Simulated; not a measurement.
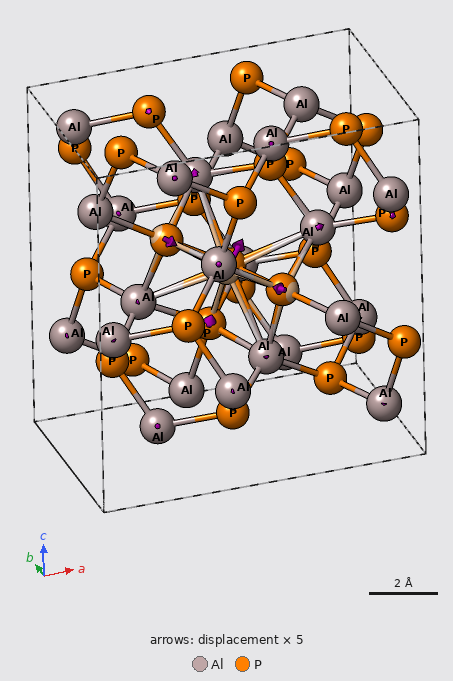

A relaxation of a defect cell of composition Al$_{24}$P$_{25}$ (cell charge +3). The starting structure is drawn faded, the final one solid; purple arrows show the displacements, magnified 5 times.

Style: ball-and-stick. Shown: the cell of the calculation (origin shifted), slightly off an axis.

Case: P interstitial, charge +3, atoms relaxed at the host's cell.

These are results of DFT PBE, scalar-relativistic, plane waves, PAW, not measurements. Settings: plane-wave cutoff 420 eV; k-point mesh 2 × 2 × 2; occupations gaussian; smearing width 0.01 eV; mesh shifted by (0.5, 0.5, 0.5); no spin polarisation; atoms relaxed in a fixed cell; force threshold 0.025 eV/Å; at most 45 steps.

### Atoms of which element are displaced furthest, and by how much?

Phosphorus: up to 0.26 Å, against 0.05 Å for aluminium.

### What did the optimiser do to the structure, and how much energy did it gain?

After 5 geometry steps the energy has fallen by 0.220 eV per cell of the calculation. The largest force component goes from 0.67 to 0.0052 eV/Å. The largest move is that of a P atom, 0.26 Å along [1 1 1]. Largest moves by element: P 0.26 Å, Al 0.05 Å. The cell doesn't change. Among the contacts that change: Al–P 2.776 → 2.941 Å, Al–P 2.506 → 2.617 Å, Al–P 2.940 → 2.836 Å, P–P 2.332 → 2.306 Å. Among the angles between lasting bonds that change: Al–P–P 70.3° → 76.1°, P–P–P 114.4° → 108.7°, Al–P–P 173.9° → 179.5°. The run took 85 s on 4 threads of Arm Neoverse V2 (shared host), peak memory 1.7 GiB.

Limits of the set-up: the cell is charged, on a uniform background, and energies carry no finite-size correction.
